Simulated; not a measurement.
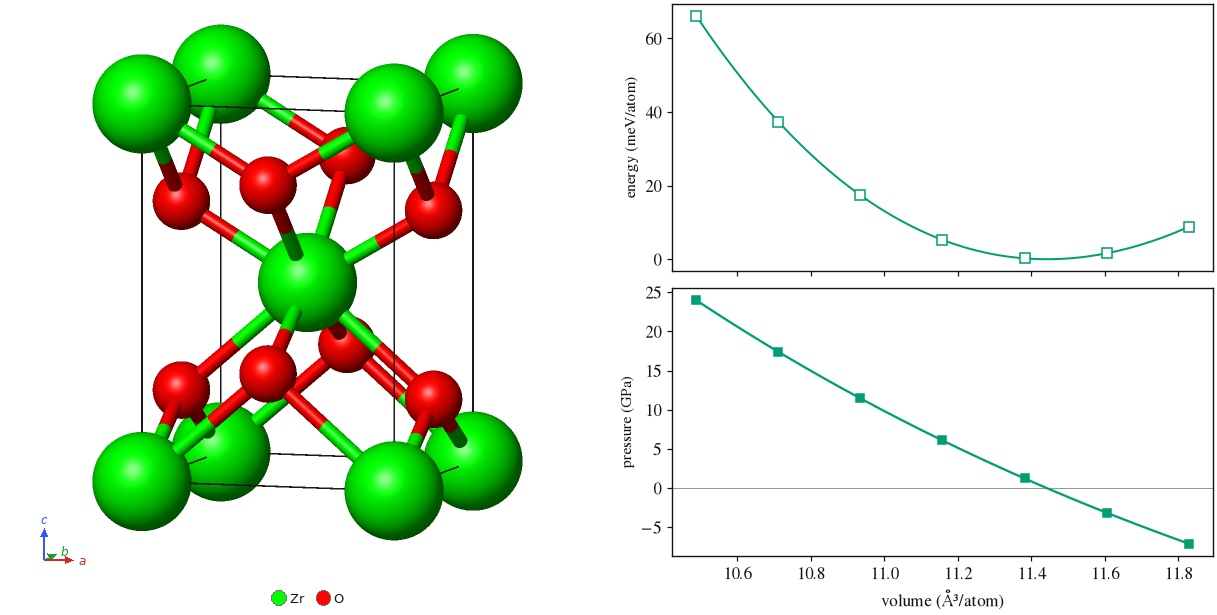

The picture above shows the energy and pressure against volume for ZrO₂, space group P4_2/nmc (No. 137). The conventional cell is drawn beside the plot.

Cell as given: a = 3.596 Å, b = 3.596 Å, c = 5.177 Å, α = 90.00°, β = 90.00°, γ = 90.00°; 6 atoms.

Method: plane-wave DFT, no spin polarisation; energies at scaled volumes of the given cell, shape and fractions fixed, counted from the fit's minimum, third-order Birch-Murnaghan fit. Level: PBE.

k mesh 7×7×5; occupations Fermi–Dirac; smearing width 0.05 eV; potentials SPMS NC; wave cutoff 1034 eV; density cutoff 4136 eV.

Give the values behind the plot as a table.

```json
{"volume (Å³/atom)": "10.49", "energy (meV/atom)": "66.15", "pressure (GPa)": "23.97"}
{"volume (Å³/atom)": "10.71", "energy (meV/atom)": "37.43", "pressure (GPa)": "17.39"}
{"volume (Å³/atom)": "10.93", "energy (meV/atom)": "17.41", "pressure (GPa)": "11.45"}
{"volume (Å³/atom)": "11.16", "energy (meV/atom)": "5.27", "pressure (GPa)": "6.08"}
{"volume (Å³/atom)": "11.38", "energy (meV/atom)": "0.23", "pressure (GPa)": "1.23"}
{"volume (Å³/atom)": "11.60", "energy (meV/atom)": "1.61", "pressure (GPa)": "-3.14"}
{"volume (Å³/atom)": "11.83", "energy (meV/atom)": "8.78", "pressure (GPa)": "-7.09"}
```

Note: the atomic fractions, and in a volume scan the shape, are frozen while scaling, which makes layered, chain and framework solids too stiff.

Time and hardware: the PBE equation of state behind this (6 atoms in its input) took 37 s on 2 threads of AMD EPYC 7B13 (Zen 3). The host was shared, and the program was a development build.
